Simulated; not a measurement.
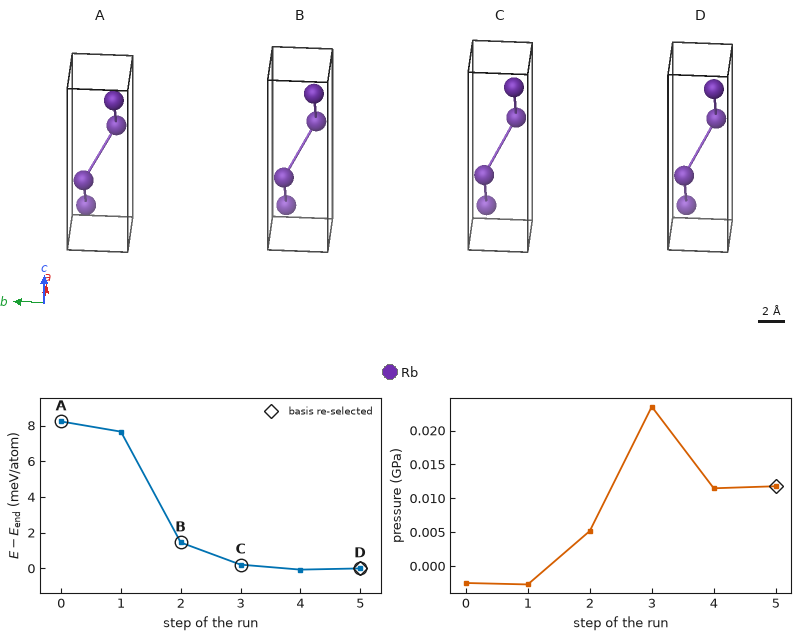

Frames of a relaxation of a crystal of Rb (set up in Pnma), marked on the history of the run. The picture is a ball-and-stick view of the cell of the calculation, seen from a free direction.

The calculation used DFT r2SCAN, scalar-relativistic, plane waves, PAW. Set-up: plane-wave cutoff 500 eV; k-point mesh 8 × 10 × 4; occupations gaussian; smearing width 0.1 eV; no spin polarisation; cell and atoms relaxed; force threshold 0.005 eV/Å; at most 80 steps.

Q: Describe the path.

A: Over 4 accepted moves (5 points after the start) the energy falls by 8.2 meV per atom. Largest force component: 0.0059 eV/Å at the start, 0.00025 eV/Å at the end. Pressure: 0.00 GPa at the start and 0.01 GPa at the end. At 1 point the geometry stayed and the basis and grid were re-selected for the new cell (energy shift of 0.1 meV per atom at most each time). The largest moves relative to the cell, 0.029 Å, are those of Rb atoms. Cell: a 5.405 → 4.982 Å (−7.8 %), b 4.810 → 4.747 Å (−1.3 %), c 14.969 → 16.275 Å (+8.7 %). Volume −1.1 %. Near-neighbour distances that change, for instance: Rb–Rb 5.405 → 4.982 Å, Rb–Rb 5.039 → 5.195 Å, Rb–Rb 4.777 → 4.922 Å, Rb–Rb 5.092 → 5.196 Å. The space group (tolerance 0.01 Å) goes from Pnma (No. 62) to Cmcm (No. 63). The run took 12 min on 1 thread of Arm Neoverse V1, on a shared host, peak memory 1.6 GiB. Energy changes below include the shifts from bases selected anew. From step 0 to 2: Rb atoms move most (0.02 Å), volume −0.7 %, energy −6.8 meV per atom. From step 2 to 3: volume −1.0 %, energy −1.2 meV per atom. From step 3 to 5: volume +0.6 %, energy −0.2 meV per atom.

| step | E − E(0), meV/atom | largest force component, eV/Å | pressure, GPa | volume, Å³/atom | note |
| --- | --- | --- | --- | --- | --- |
| 0 | 0.00 | 0.0059 | 0.00 | 97.294 |  |
| 1 | -0.57 | 0.0053 | 0.00 | 97.271 |  |
| 2 | -6.78 | 0.0012 | 0.01 | 96.633 |  |
| 3 | -8.02 | 0.0012 | 0.02 | 95.694 |  |
| 4 | -8.29 | 0.0005 | 0.01 | 96.222 |  |
| 5 | -8.23 | 0.0003 | 0.01 | 96.222 | same geometry, new basis |
